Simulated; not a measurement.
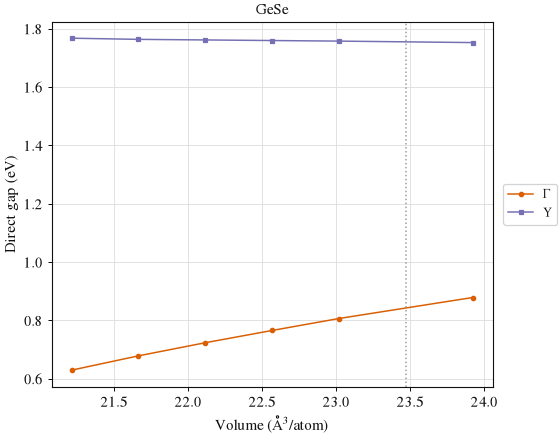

Direct gap at each named k point. In reduced coordinates of the cell that was run, Y is (0, 0, 0.5). One run is left out (dotted line).

System: GeSe, space group Pnma (No. 62), 8 atoms in the cell. The cell is scaled at fixed shape and fractional positions. At 22.57 Å³/atom, a = 10.79 Å, b = 3.82 Å, c = 4.38 Å, α = 90.00°, β = 90.00°, γ = 90.00°. Level of theory: RPBE with D3(BJ) dispersion, built-in PAW, no spin polarisation, no spin-orbit coupling, 3×7×6 k mesh, 420 eV cutoff, Fermi-Dirac smearing of 0.05 eV.

| volume | Γ (eV) | Y (eV) |
| --- | --- | --- |
| 21.21 Å³/atom | 0.63 | 1.77 |
| 21.66 Å³/atom | 0.68 | 1.76 |
| 22.12 Å³/atom | 0.72 | 1.76 |
| 22.57 Å³/atom | 0.76 | 1.76 |
| 23.02 Å³/atom | 0.81 | 1.76 |
| 23.92 Å³/atom | 0.88 | 1.75 |

What does the missing run, at 23.47 Å³/atom, give?

Answer. Fits through the other points against the logarithm of the volume give 0.84 eV at Γ and 1.75 eV at Y (straight lines). The run itself gives 0.84 and 1.75 eV, within 0.01 eV of the estimates.

What are the deformation potentials dE/d ln V?

Answer. Straight lines against ln V have slopes of +2.1 eV at Γ and −0.1 eV at Y.

The smallest gap over all k points computed is 0.52, 0.57, 0.62, 0.67, 0.71, 0.76 and 0.80 eV in turn; it lies up to 0.11 eV under the lowest value plotted. Spin-orbit coupling is left out, which matters for Se and Ge. The PAW data sets were made with another functional. LDA, GGA and most meta-GGA functionals understate gaps. A mesh with an odd division misses points of the zone boundary, where a smaller gap can lie.

Time and hardware: 7 timed runs behind this (RPBE+D3(BJ) single point; inputs of 8 atoms) took 13 to 20 s of wall time each (median 15 s), on 2 threads of Arm Neoverse V1. Launch command: `dft run input.yaml --threads 2 --pin off --max-ram 5120MiB --backend cpu --events-out ev --progress --plain --runs-dir out`. The hosts were shared with other jobs. The program was a development build.
